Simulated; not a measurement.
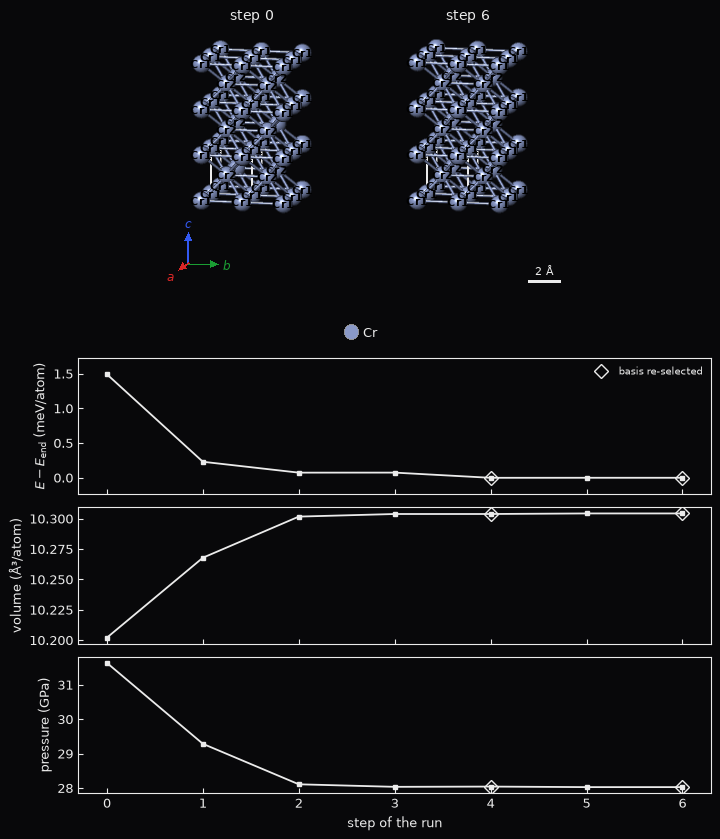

First and last geometry of a relaxation of solid Cr (set up in I4/mmm), with the history of the run. Style: ball-and-stick. Shown: the cell of the calculation, repeated 2 × 2 × 3 with one cell outlined, slightly off an axis.

Case: biaxial strain in the a-b plane of -6.0 %; c and atoms relaxed.

Level of theory: DFT PBEsol, scalar-relativistic, plane waves, PAW.

Input file:
```yaml
crystal:
  lattice:
    - [2.645431403, 0.0, 0.0]
    - [0.0, 2.645431403, 0.0]
    - [0.0, 0.0, 2.9156031208]
  atoms:
    - { symbol: Cr, position: [0.0, 0.0, 0.0] }
    - { symbol: Cr, position: [0.5, 0.5, 0.5] }
basis:
  ecutwfc: 420
kpoints:
  mp_grid: { grid: [14, 14, 14] }
hamiltonian:
  xc: pbesol
scf:
  occupations: { method: gaussian, width: 0.1 }
output:
  forces: true
  stress: true
  eigenvalues: true
relax:
  adjacent_minimum: "off"
  f_tol: 0.008
  max_steps: 40
  cell: { stress_tol: 0.015, fix: [a, b, gamma] }
```

Launched with:
```bash
dft run input.yaml --threads 1 --pin off --max-ram 1331MiB --backend cpu --events-out ev --progress --plain --runs-dir out
```

What do the curves and the structures tell?

It converged. After 4 accepted moves (6 points after the start) the energy has fallen by 1.5 meV per atom. All forces vanish by symmetry, so only the cell relaxes. Pressure: 31.64 GPa at the start and 28.03 GPa at the end. The SCF was repeated twice at an unchanged geometry on a basis and grid sized afresh for the cell, which shifted the energy by 0.1 meV per atom at most. No atom moves by more than 0.005 Å relative to the cell. The volume changes by +1.0 %, with a = b unchanged at 2.645 Å, c 2.916 → 2.945 Å (+1.0 %). Among the contacts that change: Cr1–Cr2 2.372 → 2.381 Å. The space group stays I4/mmm (No. 139).

Timing: the PBEsol cell relaxation behind this (2 atoms in its input) took 78 s of wall time on one thread (processor not recorded). The program was a development build.
